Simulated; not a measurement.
## Mn3Ge: a changed input and its effect

System: Mn3Ge (Pm-3m, 4 atoms in the cell).
Method of run A: DFT, PBE, plane waves, PAW, no spin polarisation.

The structure derives from an entry of the Crystallography Open Database. Text and figures count atoms from 1; the logs count them from 0 in places.

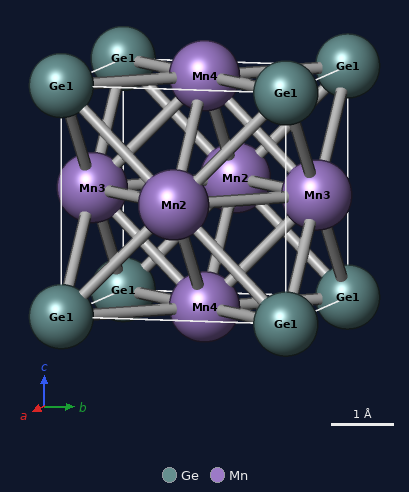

Figure 1. The structure as given in the input (ball-and-stick view of the cell of the calculation, seen slightly off an axis; atoms are numbered from 1 in the order of the input).

Input, run A:
```yaml
crystal:
  lattice:
    - [3.784862, 0.0, 0.0]
    - [0.0, 3.784862, 0.0]
    - [0.0, 0.0, 3.784862]
  atoms:
    - { symbol: Ge, position: [0.0, 0.0, 0.0] }
    - { symbol: Mn, position: [0.0, 0.5, 0.5] }
    - { symbol: Mn, position: [0.5, 0.0, 0.5] }
    - { symbol: Mn, position: [0.5, 0.5, 0.0] }
  symmetry: { tolerance: 0.0003 }
kpoints:
  mp_grid: { grid: [5, 5, 5], shift: [0, 0, 0] }
magnetization:
  spin_polarized: false
scf:
  occupations: { method: gaussian, width: 0.0195 }
  n_extra_bands: 1
hamiltonian:
  pseudopotentials: { kind: paw }
  xc: pbe
basis:
  ecutwfc: 420
output:
  forces: true
  stress: true
  eigenvalues: true
```

Launched with:
```bash
dft run input.yaml --threads 1 --pin off --max-ram 2560MiB --backend cpu --events-out ev --progress --plain --runs-dir out
```

Hardware: 1 thread of an x86-64 CPU, shared host.

Output, shortened to warnings, some set-up lines, iterations and results (run A):
```
Basis set: ecut = 420 eV, 1045 PW (Γ), exchange–correlation on 54×54×54 points (8 copies of the dense FFT grid, shifted against one another)
Symmetry: 48 space group operations
k-points: 10 of 125
Initial density: superposition of atomic densities (neutral atoms: chi_scale 0, normalization atom), corrected by the library's trained network
[...]
SCF iter   1: F=—  HF=-15990.035147 eV  |F-HF|=—  |Δ(HF+E_count)|=         —  Δρ=1.02e-2  dr2=1.54e-2  ethr=1.77e-3  ⟨swp⟩=3.8  Hψ=987  notcnv=0
SCF iter   2: F=—  HF=-15990.032156 eV  |F-HF|=—  |Δ(HF+E_count)|=   2.99e-3  Δρ=2.95e-3  dr2=1.11e-3  ethr=2.61e-5  ⟨swp⟩=2.0  Hψ=678  notcnv=0
SCF iter   3: F=—  HF=-15990.032118 eV  |F-HF|=—  |Δ(HF+E_count)|=   3.77e-5  Δρ=1.50e-3  dr2=4.32e-4  ethr=1.89e-6  ⟨swp⟩=2.0  Hψ=415  notcnv=0
SCF iter   4: F=—  HF=-15990.032105 eV  |F-HF|=—  |Δ(HF+E_count)|=   1.34e-5  Δρ=4.65e-4  dr2=8.47e-5  ethr=7.31e-7  ⟨swp⟩=2.0  Hψ=423  notcnv=0
SCF iter   5: F=—  HF=-15990.032122 eV  |F-HF|=—  |Δ(HF+E_count)|=   1.66e-5  Δρ=1.42e-4  dr2=7.42e-6  ethr=1.44e-7  ⟨swp⟩=2.0  Hψ=420  notcnv=0
SCF iter   6: F=—  HF=-15990.032121 eV  |F-HF|=—  |Δ(HF+E_count)|=   5.46e-7  Δρ=3.20e-5  dr2=3.68e-7  ethr=1.26e-8  ⟨swp⟩=2.1  Hψ=478  notcnv=0
SCF iter   7: F=-15990.032121 eV  HF=-15990.032121 eV  |F-HF|=3.75e-8  |Δ(HF+E_count)|=   4.15e-9  Δρ=1.02e-5  dr2=4.20e-8  ethr=1.69e-10  ⟨swp⟩=4.9  Hψ=1333  notcnv=0
SCF 1 converged in 7 iterations: F = -15990.032121 eV  dr2 = 4.20e-8
SCF converged after 7 iterations
Free energy (F): -15990.032121 eV
Harris-Foulkes:  -15990.032121 eV  (|F-HF|=3.75e-8)
Internal energy: -15990.031101 eV  (E = F + TS)
E sigma→0 (E₀):  -15990.031611 eV
Entropy (-TS):   -0.001020 eV (-0.255 meV/atom)
Fermi energy:    15.834205 eV
--- Per-component energies (eV) ---
  E_band       = -712.879708
  E_kinetic    = 1026.293140
  E_local      = -7287.031440  (includes V_loc(G=0)·N_el)
  E_nonlocal   = 1139.868397
  E_hartree    = 3058.769387
  E_xc         = -415.941031
  E_vxc        = -500.497709  (∫ρ·V_xc dr)
  E_paw        = -5918.767934  (= ΣΔE_a)
  E_vpaw       = -1209.070734  (= ΣTr[D̂ρ^β])
  E_aug_tail   = 0.000275  (compensation charges beyond the density's cutoff)
  E_ewald      = -7593.221895
  E_smearing   = -0.001020  (= −TS)
  E_closure    = -0.000000  (closes the sum)
  Σ components = -15990.032121   (vs F -15990.032121, Δ=0.00e0)
--- Forces (eV/Å), atoms counted from 1 ---
  atom   1  Ge    -0.00000000     0.00000000     0.00000000
  atom   2  Mn     0.00000000    -0.00000000     0.00000000
  atom   3  Mn     0.00000000    -0.00000000     0.00000000
  atom   4  Mn    -0.00000000     0.00000000     0.00000000
  max |Σ_I F_I| component: 7.24e-29 eV/Å
--- Stress (GPa, compression-positive) ---
      -25.607565      -0.000000       0.000000
        0.000000     -25.607565       0.000000
        0.000000       0.000000     -25.607565
  P = ⅓ Tr σ = -25.6076 GPa (-256.076 kbar)
```

For run B the input was changed thus:
```diff
-  mp_grid: { grid: [5, 5, 5], shift: [0, 0, 0] }
+  mp_grid: { grid: [6, 6, 6], shift: [0, 0, 0] }
-  n_extra_bands: 1
+  initial_density: { chi_scale: 0.3 }
+  hubbard: { sites: [{ species: Mn, l: d, u_eff: 4.0 }], double_counting: fll }
```

Predict how the results change.

The total energies belong to different models, so their difference says nothing on which is more stable or more accurate. The pressure goes from −25.61 to −12.53 GPa. The SCF takes 14 iterations against 7. The irreducible k-points go from 10 to 20. The two runs start from different initial densities, which also moves the count.

Output, shortened to warnings, some set-up lines, iterations and results (run B):
```
Basis set: ecut = 420 eV, 1045 PW (Γ), exchange–correlation on 54×54×54 points (8 copies of the dense FFT grid, shifted against one another)
Symmetry: 48 space group operations
k-points: 20 of 216
Initial density: superposition of atomic densities (chi_scale 0.3, normalization cell, long waves kept (reshape's long-wave potential 0.00 eV rms))
[...]
SCF iter   1: F=—  HF=-15982.679282 eV  |F-HF|=—  |Δ(HF+E_count)|=         —  Δρ=1.85e-1  dr2=3.01e1  ethr=3.10e-3  ⟨swp⟩=4.3  Hψ=2278  notcnv=0
SCF iter   2: F=—  HF=-15977.930045 eV  |F-HF|=—  |Δ(HF+E_count)|=    4.75e0  Δρ=9.83e-2  dr2=5.15e0  ethr=3.10e-3  ⟨swp⟩=3.4  Hψ=1648  notcnv=0  defer=32
SCF iter   3: F=—  HF=-15976.821427 eV  |F-HF|=—  |Δ(HF+E_count)|=    1.11e0  Δρ=5.13e-2  dr2=2.83e0  ethr=3.10e-3  ⟨swp⟩=3.0  Hψ=1515  notcnv=0  defer=29
SCF iter   4: F=—  HF=-15976.795931 eV  |F-HF|=—  |Δ(HF+E_count)|=   2.55e-2  Δρ=4.07e-2  dr2=3.68e-1  ethr=3.10e-3  ⟨swp⟩=2.6  Hψ=1372  notcnv=0  defer=28
SCF iter   5: F=—  HF=-15977.179648 eV  |F-HF|=—  |Δ(HF+E_count)|=   3.84e-1  Δρ=2.00e-2  dr2=7.03e-2  ethr=6.24e-4  ⟨swp⟩=2.9  Hψ=1297  notcnv=0  defer=29
[... 5 lines ...]
SCF iter  11: F=—  HF=-15977.356111 eV  |F-HF|=—  |Δ(HF+E_count)|=   3.55e-4  Δρ=2.83e-4  dr2=3.52e-5  ethr=2.92e-7  ⟨swp⟩=2.6  Hψ=1114  notcnv=0  defer=32
SCF iter  12: F=—  HF=-15977.356095 eV  |F-HF|=—  |Δ(HF+E_count)|=   1.55e-5  Δρ=1.47e-4  dr2=4.72e-6  ethr=5.97e-8  ⟨swp⟩=2.0  Hψ=907  notcnv=0  defer=32
SCF iter  13: F=—  HF=-15977.356104 eV  |F-HF|=—  |Δ(HF+E_count)|=   8.71e-6  Δρ=3.13e-5  dr2=1.20e-7  ethr=7.99e-9  ⟨swp⟩=2.1  Hψ=962  notcnv=0  defer=32
SCF iter  14: F=-15977.356105 eV  HF=-15977.356105 eV  |F-HF|=1.57e-8  |Δ(HF+E_count)|=   5.15e-7  Δρ=9.62e-6  dr2=2.97e-8  ethr=1.69e-10  ⟨swp⟩=9.8  Hψ=3338  notcnv=0
SCF 1 converged in 14 iterations: F = -15977.356105 eV  dr2 = 2.97e-8
SCF converged after 14 iterations
Free energy (F): -15977.356105 eV
Harris-Foulkes:  -15977.356105 eV  (|F-HF|=1.57e-8)
Internal energy: -15977.354127 eV  (E = F + TS)
E sigma→0 (E₀):  -15977.355116 eV
Entropy (-TS):   -0.001978 eV (-0.494 meV/atom)
Fermi energy:    15.837083 eV
--- Per-component energies (eV) ---
  E_band       = -716.540344
  E_kinetic    = 1026.858240
  E_local      = -7297.550510  (includes V_loc(G=0)·N_el)
  E_nonlocal   = 1145.849305
  E_hartree    = 3067.438873
  E_xc         = -416.088653
  E_vxc        = -500.542345  (∫ρ·V_xc dr)
  E_hubbard    = 10.028054  (on-site DFT+U / exact-exchange correction)
  E_vhub       = -15.310795  (the Hubbard potential's part of the band-sum identity)
  E_paw        = -5920.667817  (= ΣΔE_a)
  E_vpaw       = -1210.712514  (= ΣTr[D̂ρ^β])
  E_aug_tail   = 0.000276  (compensation charges beyond the density's cutoff)
  E_ewald      = -7593.221895
  E_smearing   = -0.001978  (= −TS)
  E_closure    = 0.000000  (closes the sum)
  Σ components = -15977.356105   (vs F -15977.356105, Δ=0.00e0)
--- Forces (eV/Å), atoms counted from 1 ---
  atom   1  Ge    -0.00000000     0.00000000     0.00000000
  atom   2  Mn     0.00000000     0.00000000     0.00000000
  atom   3  Mn     0.00000000    -0.00000000     0.00000000
  atom   4  Mn     0.00000000     0.00000000     0.00000000
  max |Σ_I F_I| component: 1.77e-28 eV/Å
--- Stress (GPa, compression-positive) ---
      -12.529906       0.000000       0.000000
        0.000000     -12.529906       0.000000
        0.000000       0.000000     -12.529906
  P = ⅓ Tr σ = -12.5299 GPa (-125.299 kbar)
Occupation matrices written to [file]
```

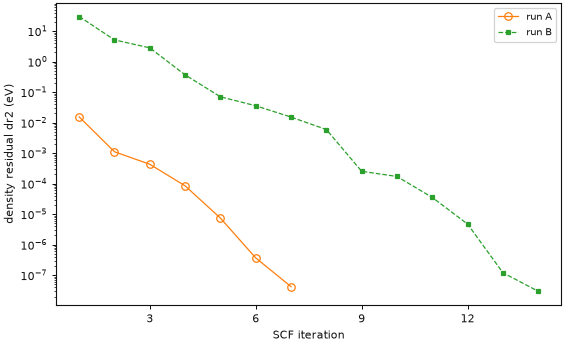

Figure 2. Convergence of the two runs: density residual dr2 against the SCF iteration. Run A takes 7 iterations in all, and run B takes 14.

The two runs side by side:

```csv
quantity,run A,run B
outcome,converged,converged
free energy per atom (eV),−3997.5080,−3994.3390
"energy per atom, smearing taken to zero (eV)",−3997.5079,−3994.3388
pressure (GPa),−25.61,−12.53
largest force (eV/Å),0.000,0.000
SCF iterations,7,14
irreducible k-points,10,20
plane waves at Γ,1045,1045
wall time (shared host),1.8 s,4.9 s
```

For both runs: The run has no spin polarisation, so a magnetic state may lie lower. For run A: The cell is under a tension of 26 GPa at this level, so it is not at its equilibrium volume. For run B: The cell is under a tension of 12.5 GPa at this level, so it is not at its equilibrium volume.
